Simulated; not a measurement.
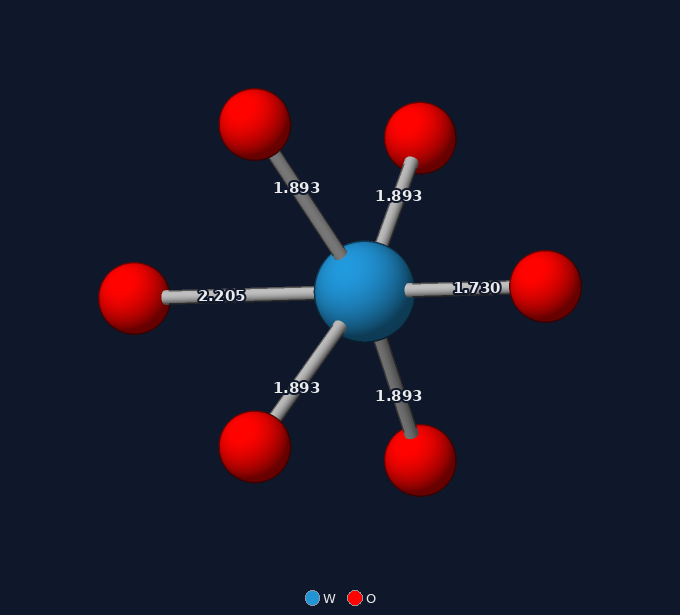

The surroundings of site W1 (at 0.000, 0.500, 0.934) in WO$_{3}$ in space group P4/nmm, with bond lengths in Å.

The cell is taken from a calculation's input that goes back to an entry of the Crystallography Open Database (an earlier step may have relaxed or displaced it).

```yaml
crystal:
  lattice:
    - [5.30310, 0.00000, 0.00000]
    - [0.00000, 5.30310, 0.00000]
    - [0.00000, 0.00000, 3.93480]
  atoms:
    - { symbol: W, position: [0.00000, 0.50000, 0.93360] }
    - { symbol: W, position: [0.50000, 0.00000, 0.06640] }
    - { symbol: O, position: [0.75000, 0.25000, 0.00000] }
    - { symbol: O, position: [0.25000, 0.25000, 0.00000] }
    - { symbol: O, position: [0.25000, 0.75000, 0.00000] }
    - { symbol: O, position: [0.75000, 0.75000, 0.00000] }
    - { symbol: O, position: [0.00000, 0.50000, 0.49400] }
    - { symbol: O, position: [0.50000, 0.00000, 0.50600] }
```

Bond valence s = exp((R0 − d)/b), R0 fitted to published crystal structures with b = 0.37 Å; R0 in Å: W6+–O 1.913.

Calculate the bond-valence sum of W1 from the bonds drawn.

1 × 1.640 + 4 × 1.056 + 1 × 0.454 = 6.32 v.u., against a formal valence of 6: overbonded (bonds short for this ion) by 0.32.

And over the whole structure?

```csv
site,"x, y, z",formal valence,bond-valence sum,difference
W1,"0.000, 0.500, 0.934",+6,6.36,0.36
O1,"0.750, 0.250, 0.000",−2,2.13,0.13
O2,"0.000, 0.500, 0.494",−2,2.11,0.11
```

These sums include all anions within 5 Å. The global instability index (root mean square of the differences over all atoms) is 0.21 v.u.: above 0.2, which by the usual rule of thumb marks a strained structure, or a parameter that doesn't suit the bond. The cell was not relaxed for this table, and a volume that is off by a few per cent shifts all sums together.

Run time: the PBE single point behind this (16 atoms in its input) took 4.1 s on 4 threads (processor not recorded). The command was `dft run input.yaml --threads 4 --pin off --max-ram 5120MiB --backend cpu --events-out ev --progress --plain --runs-dir out`. The program was a development build.
